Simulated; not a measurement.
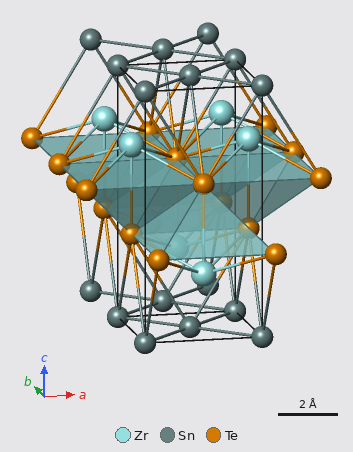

Starting structure of a crystal of ZrSnTe (set up in P4/nmm). Style: polyhedral. Shown: the cell of the calculation, repeated 1 × 2 × 1 with one cell outlined, slightly off an axis.

Theory: DFT PBEsol, scalar-relativistic, plane waves, PAW.

Input
```yaml
crystal:
  lattice:
    - [4.09707926, 0.0, 0.0]
    - [0.0, 4.09707926, 0.0]
    - [0.0, 0.0, 8.78583658]
  atoms:
    - { symbol: Zr, position: [0.5, 0.0, 0.26356537] }
    - { symbol: Zr, position: [0.0, 0.5, 0.73643463] }
    - { symbol: Sn, position: [0.0, 0.0, 0.0] }
    - { symbol: Sn, position: [0.5, 0.5, 0.0] }
    - { symbol: Te, position: [0.5, 0.0, 0.61941346] }
    - { symbol: Te, position: [0.0, 0.5, 0.38058654] }
basis:
  ecutwfc: 420
kpoints:
  mp_grid: { grid: [10, 10, 4] }
hamiltonian:
  xc: pbesol
scf:
  occupations: { method: gaussian, width: 0.02 }
output:
  forces: true
  stress: true
  eigenvalues: true
relax:
  adjacent_minimum: "off"
  f_tol: 0.005
  max_steps: 80
  cell: { stress_tol: 0.05 }
```

Run as
```bash
dft run input.yaml --threads 2 --pin off --max-ram 5120MiB --backend cpu --events-out ev --progress --plain --runs-dir out
```

Q: Predict the outcome.

A: After 3 accepted moves (5 points after the start) the energy has fallen by 60.8 meV per cell of the calculation. The largest force component goes from 0.049 to 0.0014 eV/Å. Pressure: −3.29 GPa at the start and 0.00 GPa at the end. The line search rejected the trial step at point 1 of the run, counted from 0. The SCF was repeated once at an unchanged geometry on a basis and grid sized afresh for the cell, which shifted the energy by 1.2 meV per cell of the calculation at most. The largest moves relative to the cell, 0.010 Å, are those of Te5 and Te6. Te6 goes along +c. Largest moves by element: Te 0.010 Å, Zr 0.009 Å. Sn stays in place. Cell: a = b 4.097 → 4.042 Å (−1.3 %), c 8.786 → 8.684 Å (−1.2 %). Volume −3.8 %. Near-neighbour distances that change, for instance: Zr1–Te5 3.126 → 3.072 Å, Zr1–Te6 3.074 → 3.034 Å, Sn3–Te5 3.921 → 3.882 Å, Sn3–Sn4 2.897 → 2.858 Å. The space group stays P4/nmm (No. 129). Cost: 100 s on 2 threads of Arm Neoverse V1 (shared host), peak memory 0.69 GiB.

Step by step:

| step | E − E(0), meV/atom | largest force component, eV/Å | pressure, GPa | volume, Å³/atom | note |
| --- | --- | --- | --- | --- | --- |
| 0 | 0.00 | 0.0494 | -3.29 | 24.580 |  |
| 1 | 5.29 | 0.0594 | 4.89 | 22.563 | rejected |
| 2 | -10.22 | 0.0158 | -0.30 | 23.723 |  |
| 3 | -10.30 | 0.0331 | 0.05 | 23.633 |  |
| 4 | -10.33 | 0.0014 | 0.00 | 23.645 |  |
| 5 | -10.14 | 0.0014 | 0.00 | 23.645 | same geometry, new basis |

After the run, drawn alike:

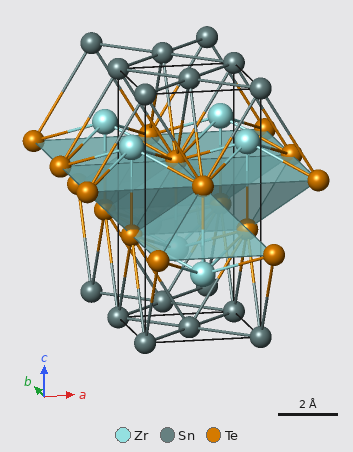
